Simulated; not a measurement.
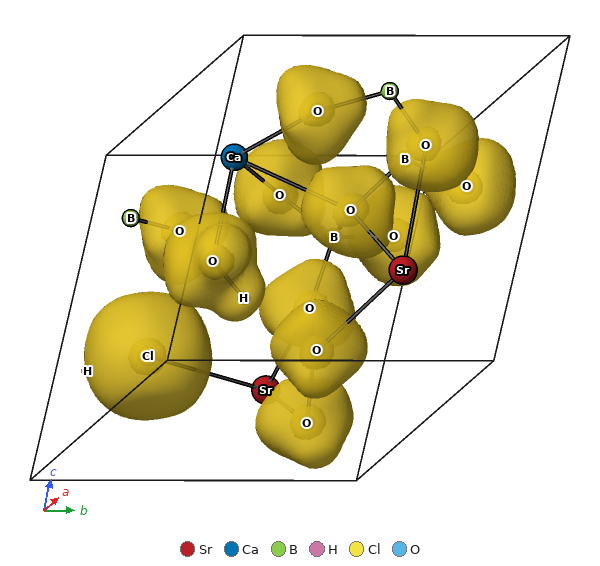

Figure. SrCaB$_{5}$H$_{2}$ClO$_{10}$. Isosurface of the ELF at 0.65 (yellow), seen at an oblique angle. Only the valence region is drawn (cores and ρ < 0.01 e/Å³ removed). Sticks mark near contacts.

Space group P1.

Level of theory: DFT PBE+D3(BJ), scalar-relativistic, plane waves, PAW.

Core electrons are frozen (PAW), and the valence fields are smoothed inside the atomic spheres.

Input file:

```
crystal:
  lattice:
    - [6.400213004, 0.0107981258, 0.0007088508]
    - [3.1495690123, 5.6582103492, 0.0157975136]
    - [3.1767678368, -0.0653153165, 5.7897646934]
  atoms:
    - { symbol: Sr, position: [5.73905e-05, 0.6563490668, 0.2789148205] }
    - { symbol: Ca, position: [0.6812787519, 0.1656068025, 0.7432369569] }
    - { symbol: B, position: [0.3339322559, 0.6438259497, 0.6251186554] }
    - { symbol: B, position: [0.5804947032, 0.7242621412, 0.7745000111] }
    - { symbol: B, position: [0.5444510025, 0.5988285763, 0.1735407905] }
    - { symbol: B, position: [0.2006967609, 0.0539357235, 0.7326223598] }
    - { symbol: B, position: [0.9857394554, 0.49325358, 0.8343242085] }
    - { symbol: H, position: [0.1289597944, 0.0551758503, 0.287792768] }
    - { symbol: H, position: [0.8886992128, 0.2275640492, 0.2334681728] }
    - { symbol: Cl, position: [0.4711570477, 0.1122974053, 0.2089788245] }
    - { symbol: O, position: [0.136964815, 0.8931511019, 0.7014297882] }
    - { symbol: O, position: [0.8148544498, 0.5142441147, 0.0995316281] }
    - { symbol: O, position: [0.006073261, 0.2801848677, 0.7646612355] }
    - { symbol: O, position: [0.5921173779, 0.5896111265, 0.6126198942] }
    - { symbol: O, position: [0.2337913601, 0.483399574, 0.7935013314] }
    - { symbol: O, position: [0.9464346837, 0.085076306, 0.3257109568] }
    - { symbol: O, position: [0.3631050686, 0.6112504874, 0.3972130031] }
    - { symbol: O, position: [0.433423694, 0.9834939694, 0.7454427879] }
    - { symbol: O, position: [0.8408673847, 0.692854266, 0.7226441511] }
    - { symbol: O, position: [0.4418215299, 0.6599650414, 0.0148476557] }
basis:
  ecutwfc: 420
kpoints:
  mp_grid: { grid: [4, 4, 4] }
hamiltonian:
  xc: pbe
  dispersion: d3bj
scf:
  occupations: { method: gaussian, width: 0.02 }
output:
  forces: true
  stress: true
  eigenvalues: true
  write_density: true
  write_potential: true
  elf: true
  volumetric_format: npy
relax:
  adjacent_minimum: "off"
  f_tol: 0.02
  max_steps: 70
  cell: { stress_tol: 0.1 }
```

Launched as:

```sh
dft run input.yaml --threads 4 --pin off --max-ram 9216MiB --backend cpu --events-out ev --progress --plain --runs-dir out
```

Below, planes, directions and counts refer to the conventional cell (a = 6.40 Å, b = 6.48 Å, c = 6.61 Å, α = 76.77°, β = 61.22°, γ = 60.83°).

The fields are those of the relaxed geometry.

What do the ELF domains correspond to?

The surface consists of nine regions on O in which the atom's valence shell and bonds are merged, one region wrapped around Cl (its valence shell) and one joined region spread over several atoms (H, O), in which their bonds and any lone pairs are merged, counted in one cell of 20 atoms. Any copies at cell faces, edges or corners count once.

Values along some short contacts:
O–H (0.99 Å): the ELF climbs to about 1 towards the hydrogen, as it does in any bond to H; a covalent bond by its length. B–O (1.36 Å): the ELF peaks at about 0.85 between the atoms (a polar covalent bond).

Metal or insulator at this level of theory?

It is gapped, with a Kohn–Sham gap of 5.4 eV at the computed k-points, an upper bound to the gap of this method.

Run time: the PBE+D3(BJ) cell relaxation behind this (20 atoms in its input) took 84 s on 4 threads of AMD EPYC 7B13 (Zen 3), with a peak memory of 0.95 GiB. The host was shared with other jobs. The program was a development build.
